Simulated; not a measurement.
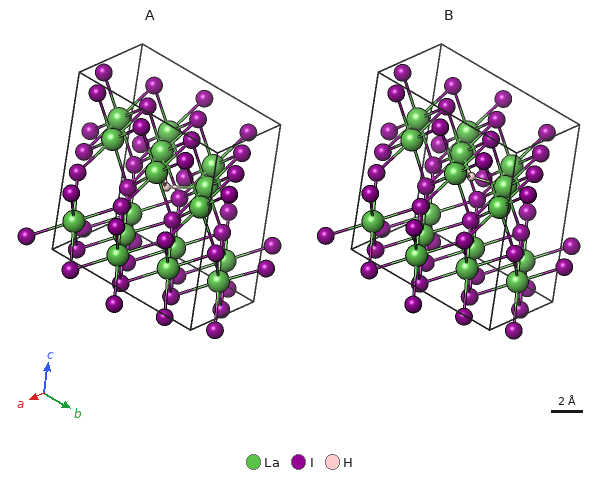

Two geometries of a defect cell of composition La$_{16}$HI$_{16}$, drawn at one scale. One is the start of a relaxation, the other its converged end. The picture is a ball-and-stick view of the cell of the calculation (origin shifted), seen slightly off an axis.

The calculation used DFT PBE, scalar-relativistic, plane waves, PAW. Settings: plane-wave cutoff 420 eV; k-point mesh 2 × 2 × 2; occupations gaussian; smearing width 0.05 eV; mesh shifted by (0.5, 0.5, 0.5); no spin polarisation; atoms relaxed in a fixed cell; force threshold 0.03 eV/Å; at most 40 steps.

Which geometry has the lower energy?

Structure B is the relaxed one. Atoms near the defect were shaken at random by about 0.05 Å in each direction, so part of the fall in energy undoes that. Over 5 geometry steps the energy falls by 0.870 eV per cell of the calculation. Largest force component: 1.7 eV/Å at the start, 0.013 eV/Å at the end. The atom that moves furthest is the H atom (0.80 Å roughly along [1 1 2]). Largest moves by element: H 0.80 Å, I 0.12 Å, La 0.12 Å. The cell stays as it was. Some distances before and after: H–La 2.765 → 2.322 Å, H–La 2.660 → 2.321 Å, H–La 2.528 → 2.321 Å, I–La 3.196 → 3.327 Å. Among the angles between lasting bonds that change: La–H–La 97.9° → 116.5°, La–H–La 98.5° → 116.5°, La–H–La 100.4° → 116.8°.

Limits of the set-up: the cell has an odd number of electrons but was run without spin polarisation.

Cost: the PBE relaxation behind this (33 atoms in its input) took 5.3 min (wall time) on 8 threads of Arm Neoverse V1, with a peak memory of 5.2 GiB. The command was `dft run input.yaml --threads 8 --pin off --max-ram 14336MiB --backend cpu --events-out ev --progress --plain --runs-dir out`. The host was shared with other jobs. The program was a development build.
